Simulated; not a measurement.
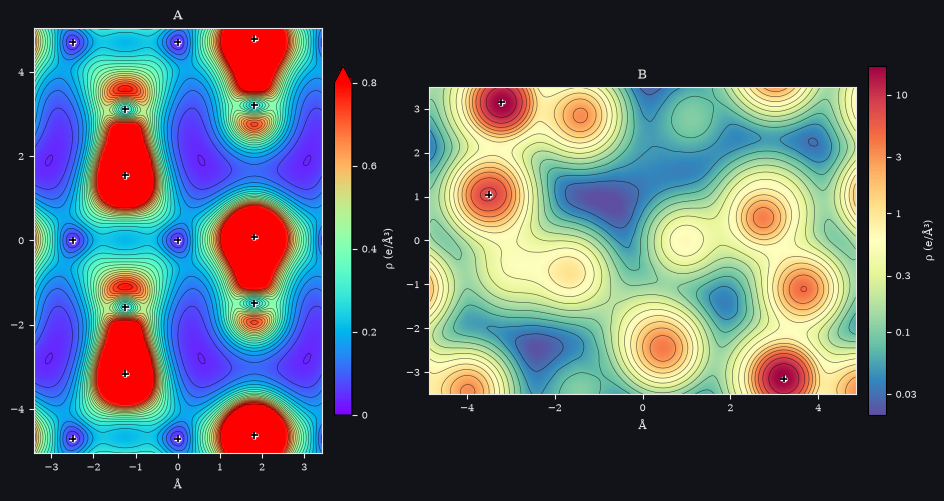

The valence pseudo-density of 2 systems, each on a plane through atoms (crosses mark nuclei in the plane).

Computed with DFT, PBE, plane-wave PAW, default files, scalar-relativistic.

System 1: BeB$_{2}$C$_{2}$, the (100) plane of the conventional cell. Space group Pmmn; a cell that goes back to a database of computed crystals (as listed there, or changed since), not necessarily the ambient phase.

System 2: TeO$_{2}$, the (111) plane of the conventional cell. Space group P4₁2₁2; not relaxed (largest force 1.0 eV/Å); computed pressure about 8 GPa in this cell.

```cif
data_structure
_symmetry_space_group_name_H-M 'P 1'
_symmetry_Int_Tables_number 1
_cell_length_a 4.8082
_cell_length_b 4.8082
_cell_length_c 7.6120
_cell_angle_alpha 90.000
_cell_angle_beta 90.000
_cell_angle_gamma 90.000
_cell_volume 175.98
loop_
_atom_site_label
_atom_site_type_symbol
_atom_site_fract_x
_atom_site_fract_y
_atom_site_fract_z
_atom_site_occupancy
Te1 Te 0.02680 0.02680 0.00000 1
Te2 Te 0.47320 0.52680 0.25000 1
Te3 Te 0.97320 0.97320 0.50000 1
Te4 Te 0.52680 0.47320 0.75000 1
O1 O 0.13860 0.25760 0.18620 1
O2 O 0.24240 0.63860 0.43620 1
O3 O 0.86140 0.74240 0.68620 1
O4 O 0.75760 0.36140 0.93620 1
O5 O 0.63860 0.24240 0.56380 1
O6 O 0.74240 0.86140 0.31380 1
O7 O 0.36140 0.75760 0.06380 1
O8 O 0.25760 0.13860 0.81380 1
```

**Match each panel to its system.**

Panel A is system 1, BeB$_{2}$C$_{2}$: the plane holds Be, B and C. B–C (1.57 Å): ρ is about 1.4 e/Å³ halfway. Panel B is system 2, TeO$_{2}$: the plane holds Te and O. Te–O (2.12 Å): ρ at the midpoint is about 0.63 e/Å³.

Timing: of two timed runs behind this (inputs of 12 to 20 atoms), the shorter took 15 s of wall time and the longer 27 s, on one thread of Intel Xeon Platinum 8375C (Ice Lake). Launch command: `dft run input.yaml --threads 1 --pin off --max-ram 2560MiB --backend cpu --events-out ev --progress --plain --runs-dir out`. The hosts were shared, so the times are rough. The program was a development build.
